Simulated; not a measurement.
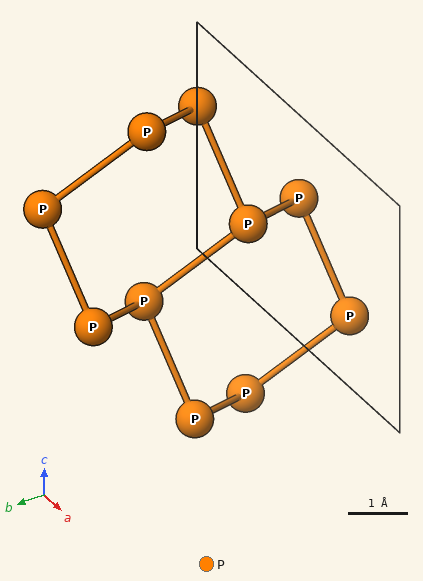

Lattice vibrations of crystalline P, space group Pmna (No. 53), at the zone centre. A ball-and-stick model of the 2 × 1 repeat of the cell, outlined in the plane, without the vacuum, seen from a free direction.

Method: DFT r2SCAN, scalar-relativistic, plane waves, PAW. Set-up: plane-wave cutoff 500 eV; k-point mesh 8 × 1 × 6; occupations gaussian; smearing width 0.05 eV; no spin polarisation.

Frequencies are those without the non-analytic (LO–TO) term.

Which optical modes does it have, at what frequencies, and is it stable there?

Answer. The calculation's cell holds 4 atoms, so there are 9 optical modes, in 8 levels. No level is unstable.

```csv
level,symmetry,frequency (cm⁻¹),activity
1,B₁u,150,infrared-active
2,B₁g,199,Raman-active
3,B₃g,238,Raman-active
4,A_g,355,Raman-active
5,B₃g,442,Raman-active
6,A_u,444,silent
7,B₂g,451,Raman-active
8,two close modes,481,not assigned
```

The modes drawn as arrows (one member of each degenerate set), 6 of the levels:

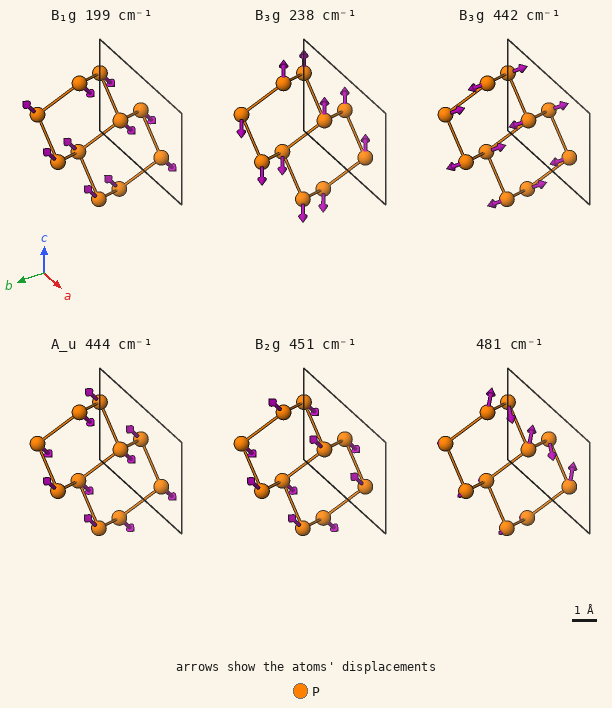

Limits of the set-up: without a dispersion correction the spacing of layers or molecules that only dispersion holds together is unreliable.

Time and hardware: the r2SCAN phonon run behind this took 2.6 min on 2 threads of Arm Neoverse V1, with a peak memory of 2.5 GiB. Command: `dft run input.yaml --threads 2 --pin off --max-ram 5120MiB --backend cpu --events-out ev --progress --plain --runs-dir out`. The host was shared with other jobs. The program was a development build.
